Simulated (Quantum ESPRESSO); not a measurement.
**Single-point calculation, with input and output: Rh (part 2 of 2)**

The same run, continued: Rh (Fm-3m, 1 atom in the cell); Kohn-Sham DFT of a periodic cell, RPBE, spin-orbit coupling, PseudoDojo 0.4 FR PBE stringent (Quantum ESPRESSO 7.5); cutoff 1197.3 eV, 5×5×5 k-mesh, fermi-dirac of 0.025 eV, non-collinear spins. The structure derives from an entry of the Crystallography Open Database. The volume is scaled by 0.96.

Geometry of the input (Å; fractional positions):
```
0.0000  1.8722  1.8722
1.8722  0.0000  1.8722
1.8722  1.8722  0.0000
Rh 0.0000  0.0000  0.0000
```

### Log, continued
```
 ==============================================================================
     atom number    1 relative position :    0.0000   0.0000   0.0000
     charge :    15.159786  (integrated on a sphere of radius 0.413)
     magnetization :          0.298400    0.298400    0.298400
     magnetization/charge:    0.019684    0.019684    0.019684
     polar coord.: r, theta, phi [deg] :     0.516843   54.735610   45.000000

 ==============================================================================

     End of self-consistent calculation

          k = 0.0000 0.0000 0.0000 (  1243 PWs)   bands (ev):

   -55.0616 -54.6199 -25.0929 -24.9415 -21.2516 -21.0867 -20.9314 -20.7911
    15.8463  15.8812  20.5440  20.6064  20.6737  20.9790  21.0987  21.1747
    22.9556  22.9564  23.2914  23.2921  40.2533  40.2773  45.8564  45.8627
    46.0151  46.0279  46.0340  46.0450  51.6583  51.7272  57.1524  57.1851
    57.2214  57.2870  57.4544  57.4933

          k = 0.1414 0.1414-0.1414 (  1242 PWs)   bands (ev):

   -55.0143 -54.5721 -25.2085 -25.0490 -21.4398 -21.2172 -21.0387 -20.9170
    17.2281  17.2947  20.2972  20.6609  20.9484  21.0330  21.4621  21.5482
    22.8490  22.8965  23.2303  23.2782  41.0890  41.1467  41.9217  41.9777
    48.1525  48.1673  48.2520  48.2662  51.2273  51.3199  52.9669  53.0038
    53.2069  53.2445  59.7150  59.7198

          k = 0.2828 0.2828-0.2828 (  1233 PWs)   bands (ev):

   -54.9370 -54.4941 -25.4083 -25.2332 -21.7546 -21.5173 -21.1586 -21.0182
    17.6074  17.8732  20.6102  20.6884  21.0636  21.1397  23.4556  23.5274
    24.1858  24.2367  24.6492  24.7001  34.8702  35.1069  40.2576  40.2693
    46.7188  46.7561  47.1158  47.1520  52.6980  52.7179  52.8622  52.8823
    54.5802  54.6455  63.2743  63.3260

          k = 0.2828-0.0000 0.0000 (  1251 PWs)   bands (ev):

   -54.9986 -54.5563 -25.2381 -25.0869 -21.4521 -21.2651 -21.1272 -20.9528
    17.7024  17.7567  19.4044  19.7978  21.6197  21.7141  21.9324  22.1564
    22.2749  22.3304  23.4797  23.8206  43.1257  43.2060  43.2977  43.3161
    44.7420  44.7936  45.1269  45.1764  53.2127  53.2511  53.4459  53.5069
    53.6941  53.8332  58.6949  58.8314

          k = 0.4243 0.1414-0.1414 (  1244 PWs)   bands (ev):

   -54.9314 -54.4884 -25.4002 -25.2397 -21.7093 -21.4710 -21.2753 -21.0885
    18.3534  18.6145  19.5319  19.7885  20.9172  21.2276  22.0258  22.3980
    24.4611  24.8802  25.4836  25.7697  37.3971  37.5527  41.8494  41.9110
    43.1806  43.2896  45.7126  45.8308  53.2777  53.3865  53.4176  53.4940
    54.9944  55.0723  59.1651  59.3132

          k =-0.1414-0.4243 0.4243 (  1228 PWs)   bands (ev):

   -54.9054 -54.4622 -25.4675 -25.2948 -21.8244 -21.5454 -21.3055 -21.1532
    18.5063  18.8088  19.8195  20.0889  21.3649  21.5583  21.7380  21.9689
    24.1064  24.5657  29.0395  29.2487  33.4027  33.6554  39.9828  40.0828
    43.4261  43.4998  44.9615  45.0706  52.7870  52.8455  53.7020  53.8187
    59.9339  60.0905  62.6913  62.7570

          k = 0.0000-0.2828 0.2828 (  1241 PWs)   bands (ev):

   -54.9570 -54.5143 -25.3474 -25.1758 -21.6563 -21.3772 -21.1596 -21.0708
    18.8955  19.0308  19.6595  20.0318  20.7301  21.0168  21.9148  22.1099
    22.2413  22.5729  25.3310  25.7031  39.3916  39.4875  40.9871  41.1574
    44.9683  45.0377  47.1464  47.1850  50.1532  50.2469  54.5303  54.6736
    56.8337  56.9594  57.8003  57.9081

          k = 0.5657-0.0000 0.0000 (  1238 PWs)   bands (ev):

   -54.8962 -54.4529 -25.4727 -25.3197 -21.7917 -21.5760 -21.3920 -21.1621
    17.5937  17.7806  17.8333  18.1886  24.2520  24.3290  24.4261  24.7041
    24.8719  24.9750  25.6390  25.7069  38.6842  38.7168  39.2313  39.2732
    39.3136  39.3585  47.3752  47.5161  47.6774  47.7945  56.4231  56.6006
    59.5448  59.5601  59.6447  59.6598

          k = 0.0000-0.5657 0.5657 (  1234 PWs)   bands (ev):

   -54.8801 -54.4366 -25.5091 -25.3494 -21.8512 -21.5588 -21.4707 -21.2333
    17.8583  18.1018  18.4693  18.7725  22.4210  22.7789  23.6386  23.9640
    24.5661  25.0783  31.0244  31.2203  34.2617  34.3772  36.7699  36.9464
    40.0527  40.1397  46.4726  46.5916  52.6357  52.7529  54.5479  54.6993
    57.3210  57.3737  63.7610  63.9188

          k =-0.1414-0.4243 0.7071 (  1219 PWs)   bands (ev):

   -54.8898 -54.4464 -25.4770 -25.3388 -21.7512 -21.6079 -21.4653 -21.1932
    18.8435  19.0490  19.2091  19.5615  20.4145  20.7420  23.0100  23.3236
    24.3349  24.8427  30.1639  30.3912  36.3849  36.5271  36.8403  36.9557
    39.5487  39.6703  49.2771  49.3683  49.6859  49.7755  56.2724  56.3928
    58.0067  58.1240  60.8416  61.0009

          k = 0.1414 0.1414 0.1414 (  1242 PWs)   bands (ev):

   -55.0143 -54.5721 -25.1928 -25.0666 -21.3030 -21.2955 -21.1770 -20.8354
    17.2281  17.2946  20.3013  20.6563  20.8838  21.1947  21.2980  21.6138
    22.8105  22.9668  23.1589  23.3202  41.0889  41.1463  41.9214  41.9776
    48.1399  48.1950  48.2255  48.2782  51.2303  51.3171  52.9368  53.0781
    53.1320  53.2767  59.7153  59.7191

          k = 0.2828 0.2828 0.2828 (  1233 PWs)   bands (ev):

   -54.9370 -54.4941 -25.3647 -25.2814 -21.6245 -21.5474 -21.3658 -20.9063
    17.6087  17.8718  20.5517  20.8465  20.9063  21.1951  23.4592  23.5235
    24.1420  24.3064  24.5804  24.7462  34.8709  35.1060  40.2574  40.2689
    46.6846  46.8082  47.0654  47.1859  52.6818  52.7465  52.8332  52.8987
    54.5817  54.6444  63.2325  63.3979

          k = 0.4243-0.1414-0.1414 (  1244 PWs)   bands (ev):

   -54.9314 -54.4884 -25.4042 -25.2352 -21.7180 -21.4879 -21.1940 -21.1447
    18.3534  18.6134  19.5313  19.7902  20.9198  21.2251  22.0247  22.3999
    24.4592  24.8845  25.4773  25.7723  37.3969  37.5530  41.8486  41.9113
    43.1797  43.2905  45.7133  45.8308  53.2776  53.3853  53.4195  53.4939
    54.9943  55.0715  59.1651  59.3132

          k = 0.4243 0.1414 0.1414 (  1244 PWs)   bands (ev):

   -54.9314 -54.4884 -25.3794 -25.2629 -21.6134 -21.4864 -21.4240 -21.0179
    18.3543  18.6129  19.5322  19.7892  20.9140  21.2336  22.0192  22.4001
    24.4585  24.8854  25.4806  25.7717  37.3975  37.5522  41.8490  41.9108
    43.1805  43.2900  45.7128  45.8311  53.2766  53.3974  53.4059  53.4961
    54.9950  55.0713  59.1660  59.3128

          k =-0.1414 0.4243 0.4243 (  1228 PWs)   bands (ev):

   -54.9054 -54.4622 -25.4606 -25.3027 -21.7785 -21.6091 -21.3021 -21.1378
    18.5061  18.8084  19.8205  20.0881  21.3714  21.5420  21.7517  21.9660
    24.1061  24.5652  29.0391  29.2495  33.4031  33.6549  39.9829  40.0827
    43.4271  43.4994  44.9613  45.0704  52.7866  52.8451  53.7021  53.8191
    59.9341  60.0901  62.6915  62.7571

          k =-0.1414-0.4243-0.4243 (  1228 PWs)   bands (ev):

   -54.9054 -54.4622 -25.4337 -25.3325 -21.6791 -21.6076 -21.4848 -21.0532
    18.5077  18.8070  19.8195  20.0886  21.3534  21.6145  21.6827  21.9792
    24.1046  24.5682  29.0392  29.2501  33.4034  33.6544  39.9829  40.0825
    43.4259  43.5004  44.9609  45.0714  52.7868  52.8453  53.7019  53.8187
    59.9347  60.0899  62.6908  62.7578

          k = 0.0000 0.2828 0.2828 (  1241 PWs)   bands (ev):

   -54.9570 -54.5143 -25.3282 -25.1974 -21.5539 -21.4447 -21.2875 -20.9754
    18.8951  19.0311  19.6614  20.0299  20.7288  21.0188  21.9270  22.0683
    22.2720  22.5699  25.3301  25.7054  39.3921  39.4866  40.9874  41.1571
    44.9690  45.0375  47.1464  47.1847  50.1531  50.2472  54.5301  54.6739
    56.8315  56.9623  57.7979  57.9102

          k = 0.0000 0.5657 0.5657 (  1234 PWs)   bands (ev):

   -54.8801 -54.4366 -25.5016 -25.3579 -21.7933 -21.6557 -21.4470 -21.2171
    17.8589  18.1002  18.4687  18.7740  22.4216  22.7792  23.6402  23.9585
    24.5689  25.0784  31.0252  31.2196  34.2614  34.3774  36.7700  36.9465
    40.0528  40.1397  46.4733  46.5909  52.6352  52.7533  54.5479  54.6994
    57.3207  57.3736  63.7615  63.9177

          k = 0.1414 0.7071-0.4243 (  1219 PWs)   bands (ev):

   -54.8898 -54.4464 -25.4889 -25.3254 -21.8196 -21.5529 -21.3990 -21.2477
    18.8434  19.0492  19.2087  19.5618  20.4146  20.7426  23.0103  23.3229
    24.3359  24.8419  30.1640  30.3905  36.3813  36.5336  36.8336  36.9593
    39.5487  39.6705  49.2773  49.3682  49.6860  49.7754  56.2724  56.3932
    58.0069  58.1239  60.8407  61.0016

     the Fermi energy is    24.3478 ev

!    total energy              =    -234.59099898 Ry
     estimated scf accuracy    <          1.7E-10 Ry
     smearing contrib. (-TS)   =      -0.00035590 Ry
     internal energy E=F+TS    =    -234.59064307 Ry

     The total energy is F=E-TS. E is the sum of the following terms:
     one-electron contribution =     -45.88302776 Ry
     hartree contribution      =      36.53246419 Ry
     xc contribution           =     -37.98096723 Ry
     ewald contribution        =    -187.25911227 Ry

     total magnetization       =     0.29     0.29     0.29 Bohr mag/cell
     absolute magnetization    =     0.53 Bohr mag/cell

     convergence has been achieved in  14 iterations

     Forces acting on atoms (cartesian axes, Ry/au):

     atom    1 type  1   force =     0.00000000    0.00000000    0.00000000

     Total force =     0.000000     Total SCF correction =     0.000000

     Computing stress (Cartesian axis) and pressure

          total   stress  (Ry/bohr**3)                   (kbar)     P=      305.22
   0.00207485   0.00000241   0.00000241          305.22        0.35        0.35
   0.00000241   0.00207485   0.00000241            0.35      305.22        0.35
   0.00000241   0.00000241   0.00207485            0.35        0.35      305.22

=------------------------------------------------------------------------------=
   JOB DONE.
=------------------------------------------------------------------------------=
```

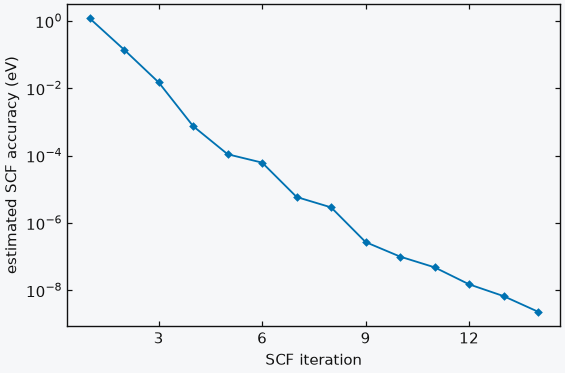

Fig. 1: Convergence of the self-consistent field: estimated SCF accuracy against the iteration. The field takes 14 iterations in all.

### Key numbers

| quantity | value |
| --- | --- |
| outcome | converged |
| space group (tolerance 0.01 Å) | Fm-3m (225) |
| electrons treated | 17 |
| free energy | −3191.7731 eV |
| Fermi energy | 24.348 eV |
| gap on the k-point mesh | none (metallic) |
| net moment of the cell | 0.51 μB |
| integrated absolute moment | 0.53 μB |
| pressure | 30.52 GPa |
| largest force (length of the vector) | under 0.001 eV/Å |
| wall time | 30 s |
| peak memory | 0.07 GiB |

### Notes

Settings noted for this run: width set to 0.025 (from 0.05); mixing_ndim set to 2. Further notes kept with the run: potentials made for another functional. Points of doubt noted for this run: coarse mesh; potentials made for another functional. The k-point mesh may be coarse for a cell of this size, so the results may not be converged.

Hardware used: one thread of AMD EPYC 7B13 (Zen 3). The host was shared with other jobs.
